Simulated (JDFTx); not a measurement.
## A series of single points on OsSi

System: OsSi (Pm-3m, 2 atoms in the cell).
Method: Kohn-Sham DFT of a periodic cell, PBE, PseudoDojo-SR-PBE-0.5-standard, no spin polarisation (JDFTx 1.7.0 (patched build)).

The 7 runs differ only in the geometry, by an even scaling of the cell at fixed fractional positions. The structure derives from a Materials Project entry.

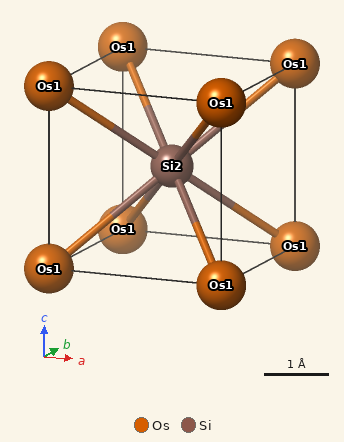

Figure 1. The structure of run 4 (ball-and-stick view of the cell of the calculation, seen slightly off an axis; atoms are numbered from 1 in the order of the input).

**Input of run 4**
```
lattice \
    5.5516166219     0.0000000000     0.0000000000 \
    0.0000000000     5.5516166219     0.0000000000 \
    0.0000000000     0.0000000000     5.5516166219
coords-type Lattice
ion Os     0.0000000000     0.0000000000     0.0000000000 1
ion Si     0.5000000000     0.5000000000     0.5000000000 1

ion-species pseudo/Os.upf
ion-species pseudo/Si.upf
elec-cutoff 37
elec-ex-corr gga-PBE
kpoint-folding 9 9 9
elec-smearing Fermi 0.0018374661
elec-n-bands 16
electronic-SCF nIterations 100 energyDiffThreshold 1e-08
electronic-minimize nIterations 30 energyDiffThreshold 1e-7
forces-output-coords Cartesian

dump-name run.$VAR
dump End Ecomponents EigStats BandEigs Kpoints Forces Stress
```

Command:
```bash
jdftx -c 1 -i SiOs.in -o SiOs.out
```

Lattice vectors (Å) and fractional positions of run 4:
```
   2.937789    0.000000    0.000000
   0.000000    2.937789    0.000000
   0.000000    0.000000    2.937789
Os  0.000000  0.000000  0.000000
Si  0.500000  0.500000  0.500000
```

Run 5 differs from it as follows:
```diff
-    5.5516166219     0.0000000000     0.0000000000 \
-    0.0000000000     5.5516166219     0.0000000000 \
-    0.0000000000     0.0000000000     5.5516166219
+    5.5883833664     0.0000000000     0.0000000000 \
+    0.0000000000     5.5883833664     0.0000000000 \
+    0.0000000000     0.0000000000     5.5883833664
```

**Results, with one run withheld**

```tsv
run	volume per atom (Å³)	free energy per atom, from the lowest run given (meV)	pressure (GPa)
1	11.917	82.02	29.04
2	12.170	42.84	20.60
3	12.424	16.33	13.02
4	12.677	1.15	6.25
5	12.931	?	?
6	13.185	0.00	−5.09
7	13.438	11.83	−9.80
```

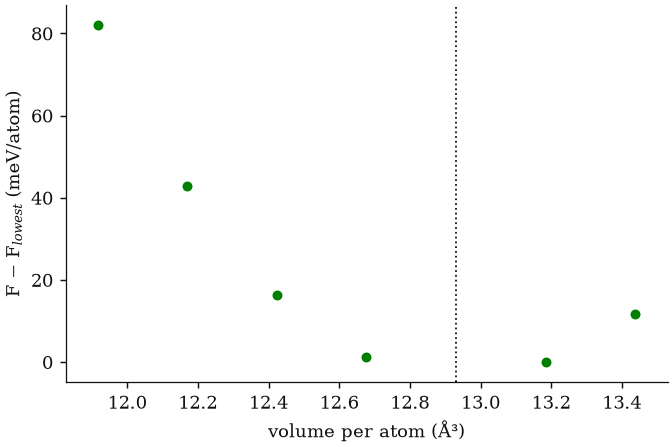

Figure 2. Free energy per atom of the runs given; the dotted line marks run 5.

Estimate the energy of run 5 from the others.

A cubic polynomial in V^(−2/3) (the Birch–Murnaghan form), fitted to the 6 runs given, misses them by at most 0.03 meV per atom. With x = V^(−2/3) − 0.18452 Å⁻², it reads F = 3.8399 + 5006.8 x + 8.1349e+05 x² + 2.1434e+06 x³ (meV per atom). At run 5 it gives −3.92 meV per atom, and the run itself gives −3.90. The slope of the fit gives a pressure −dF/dV of 0.26 GPa there, and the run prints 0.24 GPa. The fit has its minimum at 12.943 Å³ per atom, where V d²F/dV² gives 287 GPa: the bulk modulus at this level, since symmetry fixes the shape and the positions.

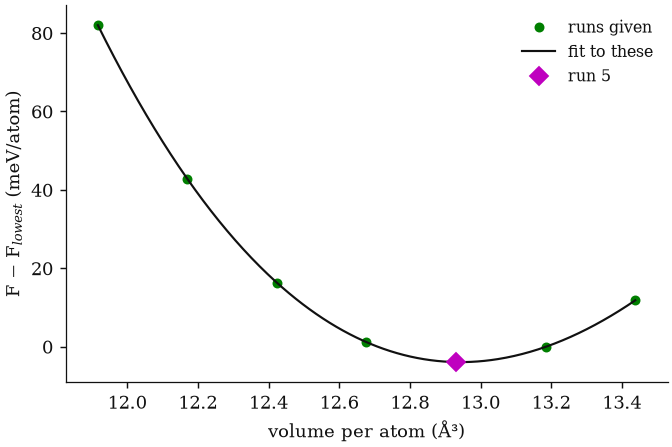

Figure 3. The fit and the withheld run.

**Some lines of the output (run 5)**
```
[...]
unit cell volume = 174.525
     Etot =      -96.6344156522143578
        F =      -96.6345880771109762
	HOMO-LUMO gap: +0.012171
	Optical gap  : +0.029558 at state 2 ( [ +0.000000 +0.000000 +0.222222 ] spin 0 )
```

Notes: Spin–orbit coupling is left out, which matters for Os.

Cost: 7 timed runs behind this (PBE equation of state; inputs of 2 atoms) needed 21 to 24 s of wall time each (median 22 s), on one thread of Arm Neoverse V2. The hosts were shared, so the times are rough.
